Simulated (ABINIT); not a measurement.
## Run report: Pb, geometry relaxation (part 1 of 2)

The run: geometry relaxation of Pb (P6₃/mmc, 2 atoms in the cell). Method and program: Kohn-Sham DFT of a periodic cell, PBEsol, JTH PAW PBE v2.0, no spin polarisation (ABINIT 10.8.3).

The structure derives from an entry of the Crystallography Open Database.

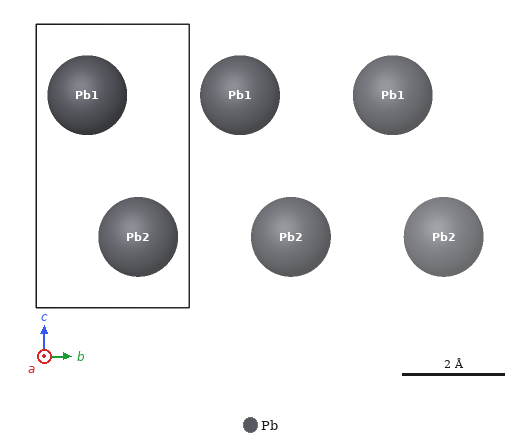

Fig. 1: The starting structure (spheres-only view of the cell of the calculation, repeated 1 × 3 × 1, along the a axis; atoms are numbered from 1 in the order of the input). An atom can appear more than once, as a periodic image.

Key numbers:

| quantity | value |
| --- | --- |
| outcome | converged |
| space group (tolerance 0.01 Å) | P6₃/mmc (194) |
| electrons treated | 28 |
| free energy | −3332.8620 eV |
| Fermi energy | 7.481 eV |
| gap on the k-point mesh | none (metallic) |
| pressure | −0.01 GPa |
| final volume | 59.61 Å³ |
| largest force (length of the vector) at the end | under 0.001 eV/Å |
| final cell | a = 3.510 Å, b = 3.510 Å, c = 5.587 Å, α = 90.00°, β = 90.00°, γ = 120.00° |
| hardware | 1 thread of Arm Neoverse V1, 24 GiB of memory available, shared host |

Remarks:

Spin–orbit coupling is left out, which matters for Pb.

Input file:
```
# Pseudopotentials
pp_dirpath "./"
pseudos "Pb.GGA_PBE-JTH.xml"

# Structure
acell 3.48 3.48 5.59 Angstrom
rprim
     1.0000000000     0.0000000000     0.0000000000
    -0.5000000000     0.8660254038     0.0000000000
     0.0000000000     0.0000000000     1.0000000000
ntypat 1
znucl 82
natom 2
typat 1 1
xcart
     3.2881234572     1.8983989628     7.9226767775
    -0.0000000003     3.7967979261     2.6408922592
chkprim 0
chksymtnons 0
tolsym 1.0e-6

# Plane-wave basis
ecut 707.496042 eV
pawecutdg 48.0
pawxcdev 0

# k points
kptopt 1
ngkpt 7 7 4
nshiftk 1
shiftk 0.0 0.0 0.0

# Exchange and correlation
ixc -116133

# Bands and occupations
nband 18
occopt 3
tsmear 0.05 eV

# SCF cycle
nstep 100
tolvrs 1.0e-9

# Output
iomode 3
prtwf 0
prtden 0
prteig 0
prtebands 0
enunit 2

# Relaxation
ionmov 22
ntime 60
tolmxf 0.0005
optcell 2
dilatmx 1.08
ecutsm 0.5
```

Command:
```bash
abinit run.abi > log 2>&1
```

The program's output:
```
.Version 10.8.3 of ABINIT
 Symmetries : space group P6_3/m m c (#194); Bravais hP (primitive hexag.)
================================================================================
 Values of the parameters that define the memory need of the present run
     intxc =       0    ionmov =      22      iscf =      17    lmnmax =      18
     lnmax =       6     mgfft =      54  mpssoang =       3    mqgrid =    3559
     natom =       2  nloc_mem =       2    nspden =       1   nspinor =       1
    nsppol =       1      nsym =      24    n1xccc =       1    ntypat =       1
    occopt =       3   xclevel =       2
       mpw =        3169          nfft =       69984          nkpt =          24
 PAW method is used; the additional fine FFT grid is defined by:
   mgfftf=        72    nfftf =    165888
================================================================================
================================================================================

--------------------------------------------------------------------------------
------------- Echo of variables that govern the present computation ------------
--------------------------------------------------------------------------------
 -outvars: echo values of preprocessed input variables --------
            acell      6.5762469182E+00  6.5762469182E+00  1.0563569044E+01 Bohr
              amu      2.07200000E+02
          chkprim           0
      chksymtnons           0
          dilatmx      1.08000000E+00
             ecut      2.60000000E+01 Hartree
           ecutsm      5.00000000E-01 Hartree
           enunit           2
           ionmov          22
              ixc     -116133
         kptrlatt        7    0    0      0    7    0      0    0    4
          kptrlen      4.22542762E+01
            natom           2
            nband          18
            ngfft          36      36      54
          ngfftdg          48      48      72
             nkpt          24
            nstep         100
             nsym          24
            ntime          60
           ntypat           1
           occopt           3
          optcell           2
        pawecutdg      4.80000000E+01 Hartree
         pawxcdev           0
           prtden           0
        prtebands           0
           prteig           0
            prtwf           0
            rprim      1.0000000000E+00  0.0000000000E+00  0.0000000000E+00
                      -5.0000000000E-01  8.6602540380E-01  0.0000000000E+00
                       0.0000000000E+00  0.0000000000E+00  1.0000000000E+00
          spgroup         194
           tolmxf      5.00000000E-04
           tolsym      1.00000000E-06
           tolvrs      1.00000000E-09
           tsmear      1.83746611E-03 Hartree
            typat      1  1
           useylm           1
           xangst      1.7399999994E+00  1.0045894674E+00  4.1924999981E+00
                      -5.7668140141E-10  2.0091789358E+00  1.3974999981E+00
            xcart      3.2881234580E+00  1.8983989623E+00  7.9226767793E+00
                      -1.0897699106E-09  3.7967979266E+00  2.6408922574E+00
             xred      6.6666666633E-01  3.3333333299E-01  7.4999999966E-01
                       3.3333333300E-01  6.6666666633E-01  2.4999999966E-01
            znucl       82.00000

================================================================================

 chkinp: Checking input parameters for consistency.

================================================================================
== DATASET  1 ==================================================================

--- !DatasetInfo
iteration_state: {dtset: 1, }
dimensions: {natom: 2, nkpt: 24, mband: 18, nsppol: 1, nspinor: 1, nspden: 1, mpw: 3169, }
cutoff_energies: {ecut:  26.0, pawecutdg:  48.0, }
electrons: {nelect:   2.80000000E+01, charge:   0.00000000E+00, occopt:   3.00000000E+00, tsmear:   1.83746611E-03, }
meta: {optdriver: 0, ionmov: 22, optcell: 2, iscf: 17, paral_kgb: 0, }
...

 Real(R)+Recip(G) space primitive vectors, cartesian coordinates (Bohr,Bohr^-1):
 R(1)=  6.5762469  0.0000000  0.0000000  G(1)=  0.1520624  0.0877933  0.0000000
 R(2)= -3.2881235  5.6951969  0.0000000  G(2)=  0.0000000  0.1755866  0.0000000
 R(3)=  0.0000000  0.0000000 10.5635690  G(3)=  0.0000000  0.0000000  0.0946650
 Unit cell volume ucvol=  3.9563757E+02 bohr^3
 Angles (23,13,12)=  9.00000000E+01  9.00000000E+01  1.20000000E+02 degrees

 Coarse grid specifications (used for wave-functions):

 getcut: wavevector=  0.0000  0.0000  0.0000  ngfft=  36  36  54
         ecut(hartree)=     30.326   => boxcut(ratio)=   2.06209

 Fine grid specifications (used for densities):

 getcut: wavevector=  0.0000  0.0000  0.0000  ngfft=  48  48  72
         ecut(hartree)=     55.987   => boxcut(ratio)=   2.02354

--- Pseudopotential description ------------------------------------------------
- pspini: atom type   1  psp file is ./Pb.GGA_PBE-JTH.xml
 Pseudopotential format is: paw10
 basis_size (lnmax)=  6 (lmn_size= 18), orbitals=   0   0   1   1   2   2
 Spheres core radius: rc_sph= 2.40264019
 Shapefunction is BESSEL type: shapef(r,l)=aa(1,l)*jl(q(1,l)*r)+aa(2,l)*jl(q(2,l)*r)
 Radius for shape functions =  2.00872932
 Compensation charge density is not taken into account in XC energy/potential

   1.31851888E+03                                ecore*ucvol(ha*bohr**3)
--------------------------------------------------------------------------------

================================================================================

=== [ionmov=22] Limited-memory Broyden-Fletcher-Goldfarb-Shanno method
================================================================================

--- Iteration: ( 1/60) Internal Cycle: (1/1)
--------------------------------------------------------------------------------

---SELF-CONSISTENT-FIELD CONVERGENCE--------------------------------------------

--- !BeginCycle
iteration_state: {dtset: 1, itime: 1, icycle: 1, }
solver: {iscf: 17, nstep: 100, nline: 4, wfoptalg: 10, }
tolerances: {tolvrs: 1.00E-09, }
...

     iter   Etot(hartree)      deltaE(h)  residm     nres2
 ETOT  1  -119.10356456956    -1.191E+02 2.027E+01 1.069E+01
 ETOT  2  -122.46798041559    -3.364E+00 5.683E-01 5.134E+00
 ETOT  3  -122.48135906091    -1.338E-02 2.975E-01 1.448E+00
 ETOT  4  -122.48072706778     6.320E-04 4.143E-02 3.864E-01
 ETOT  5  -122.48035110655     3.760E-04 9.535E-03 5.401E-02
 ETOT  6  -122.48028547752     6.563E-05 3.863E-03 2.306E-03
 ETOT  7  -122.48028352188     1.956E-06 2.262E-03 2.963E-04
 ETOT  8  -122.48028331354     2.083E-07 1.298E-03 6.386E-06
 ETOT  9  -122.48028332824    -1.470E-08 4.400E-04 4.122E-06
 ETOT 10  -122.48028332694     1.304E-09 7.287E-04 1.420E-08
 ETOT 11  -122.48028332740    -4.566E-10 2.444E-04 1.537E-08
 ETOT 12  -122.48028332734     5.862E-11 4.344E-04 6.254E-10

 At SCF step   12       nres2   =  6.25E-10 < tolvrs=  1.00E-09 =>converged.

 Cartesian components of stress tensor (hartree/bohr^3)
  sigma(1 1)= -3.93075101E-05  sigma(3 2)=  0.00000000E+00
  sigma(2 2)= -3.93075104E-05  sigma(3 1)=  0.00000000E+00
  sigma(3 3)= -8.21353326E-06  sigma(2 1)=  0.00000000E+00

--- !ResultsGS
iteration_state: {dtset: 1, itime: 1, icycle: 1, }
comment   : Summary of ground state results
lattice_vectors:
- [  6.5762469,   0.0000000,   0.0000000, ]
- [ -3.2881235,   5.6951969,   0.0000000, ]
- [  0.0000000,   0.0000000,  10.5635690, ]
lattice_lengths: [   6.57625,    6.57625,   10.56357, ]
lattice_angles: [ 90.000,  90.000, 120.000, ] # degrees, (23, 13, 12)
lattice_volume:   3.9563757E+02
convergence: {deltae:  5.862E-11, res2:  6.254E-10, residm:  4.344E-04, diffor: null, }
etotal    :  -1.22480283E+02
entropy   :   0.00000000E+00
fermie    :   2.81654761E-01
cartesian_stress_tensor: # hartree/bohr^3
- [ -3.93075101E-05,   0.00000000E+00,   0.00000000E+00, ]
- [  0.00000000E+00,  -3.93075104E-05,   0.00000000E+00, ]
- [  0.00000000E+00,   0.00000000E+00,  -8.21353326E-06, ]
pressure_GPa:   8.5153E-01
xred      :
- [  6.6667E-01,   3.3333E-01,   7.5000E-01, Pb]
- [  3.3333E-01,   6.6667E-01,   2.5000E-01, Pb]
cartesian_forces: # hartree/bohr
- [ -2.04725070E-29,  -5.90990372E-29,  -0.00000000E+00, ]
- [  2.04725070E-29,   5.90990372E-29,  -0.00000000E+00, ]
force_length_stats: {min:   6.25445420E-29, max:   6.25445420E-29, mean:   6.25445420E-29, }
...

 Integrated electronic density in atomic spheres:
 ------------------------------------------------
 Atom  Sphere_radius  Integrated_density
    1        2.40264         11.38528477
    2        2.40264         11.38528477

---OUTPUT-----------------------------------------------------------------------

 Cartesian coordinates (xcart) [bohr]
  3.28812345798977E+00  1.89839896231880E+00  7.92267677930612E+00
 -1.08976991056535E-09  3.79679792658120E+00  2.64089225739387E+00
 Reduced coordinates (xred)
  6.66666666330317E-01  3.33333332992061E-01  7.49999999662779E-01
  3.33333332996984E-01  6.66666666325395E-01  2.49999999662780E-01
 Cartesian forces (fcart) [Ha/bohr]; max,rms= 5.90990E-29 3.61101E-29 (free atoms)
 -2.04725070139866E-29 -5.90990371764963E-29 -0.00000000000000E+00
  2.04725070139866E-29  5.90990371764963E-29 -0.00000000000000E+00
 Gradient of E wrt nuclear positions in reduced coordinates (gred)
  1.34632261157719E-28  2.69264522315439E-28  0.00000000000000E+00
 -1.34632261157719E-28 -2.69264522315439E-28 -0.00000000000000E+00
 Scale of Primitive Cell (acell) [bohr]
  6.57624691815908E+00  6.57624691815908E+00  1.05635690438245E+01
 Real space primitive translations (rprimd) [bohr]
  6.57624691815908E+00  0.00000000000000E+00  0.00000000000000E+00
 -3.28812345907954E+00  5.69519689278722E+00  0.00000000000000E+00
  0.00000000000000E+00  0.00000000000000E+00  1.05635690438245E+01
 Unitary Cell Volume (ucvol) [Bohr^3]=  3.95637573386493E+02
 Angles (23,13,12)= [degrees]
  9.00000000000000E+01  9.00000000000000E+01  1.19999999999554E+02
 Lengths [Bohr]
  6.57624691815908E+00  6.57624691824771E+00  1.05635690438245E+01
 Stress tensor in cartesian coordinates (strten) [Ha/bohr^3]
 -3.93075100796683E-05  0.00000000000000E+00  0.00000000000000E+00
  0.00000000000000E+00 -3.93075103809742E-05  0.00000000000000E+00
  0.00000000000000E+00  0.00000000000000E+00 -8.21353326110538E-06
 Total energy (etotal) [Ha]= -1.22480283327336E+02

--- Iteration: ( 2/60) Internal Cycle: (1/1)
--------------------------------------------------------------------------------

---SELF-CONSISTENT-FIELD CONVERGENCE--------------------------------------------

--- !BeginCycle
iteration_state: {dtset: 1, itime: 2, icycle: 1, }
solver: {iscf: 17, nstep: 100, nline: 4, wfoptalg: 10, }
tolerances: {tolvrs: 1.00E-09, }
...

     iter   Etot(hartree)      deltaE(h)  residm     nres2
 ETOT  1  -122.48044777449    -1.225E+02 3.148E-05 4.725E-02
 ETOT  2  -122.48031400143     1.338E-04 8.202E-05 2.132E-03
 ETOT  3  -122.48031719407    -3.193E-06 8.579E-05 5.513E-04
 ETOT  4  -122.48031794860    -7.545E-07 3.787E-05 1.087E-05
 ETOT  5  -122.48031807012    -1.215E-07 3.710E-05 2.483E-06
 ETOT  6  -122.48031807719    -7.072E-09 2.144E-05 6.159E-07
 ETOT  7  -122.48031807762    -4.252E-10 1.620E-05 3.859E-08
 ETOT  8  -122.48031807774    -1.184E-10 1.100E-05 6.208E-09
 ETOT  9  -122.48031807771     2.980E-11 8.092E-06 3.128E-09
 ETOT 10  -122.48031807773    -1.982E-11 5.467E-06 1.393E-10

 At SCF step   10       nres2   =  1.39E-10 < tolvrs=  1.00E-09 =>converged.

 Cartesian components of stress tensor (hartree/bohr^3)
  sigma(1 1)= -3.36200301E-05  sigma(3 2)=  0.00000000E+00
  sigma(2 2)= -3.36200304E-05  sigma(3 1)=  0.00000000E+00
  sigma(3 3)= -5.26457389E-06  sigma(2 1)=  0.00000000E+00
```
